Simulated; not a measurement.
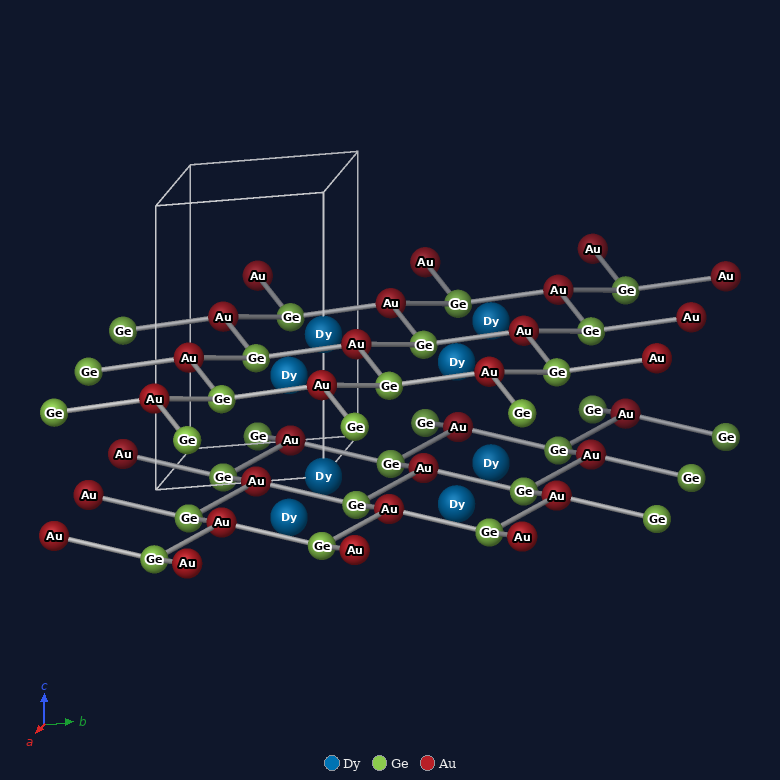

The compound is DyGeAu (space group P6_3mc, No. 186), taken as a calculation's input that goes back to an entry of the Crystallography Open Database (an earlier step may have relaxed or displaced it).

Bonds are taken as Au–Ge below 2.9 Å; Dy is left out of the net, as the electropositive filling of the structure; no other contact counts. Atoms with one bond or none are removed and atoms with two bonds are replaced by edges, until no such atom is left.

> What kind of net remains, and which atoms are its nodes?

A uninodal 3-connected, two-periodic (layers) net: Ge and Au are 3-connected nodes.

> Which named net is it?

It is the hcb net, known from graphene.

> How do the layers lie?

The layers lie parallel to (001).

> Give the first six terms of the coordination sequence (nodes one, two, three … edges away).

Ge and Au: 3, 6, 9, 12, 15, 18.

> Give the point symbol of each node (shortest cycle at each angle).

Ge and Au: 6^3.

The simplified net, drawn on the atoms' positions. Nodes are coloured by element. One layer is drawn. Edges to nodes outside the piece are drawn as stubs.

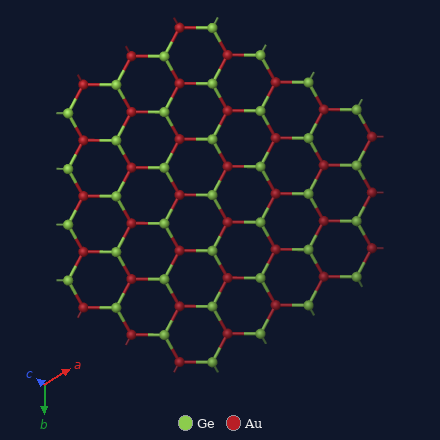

The calculation behind this (6 atoms in its input) needed 24 min of wall time on 2 threads (processor not recorded). The program was a development build.
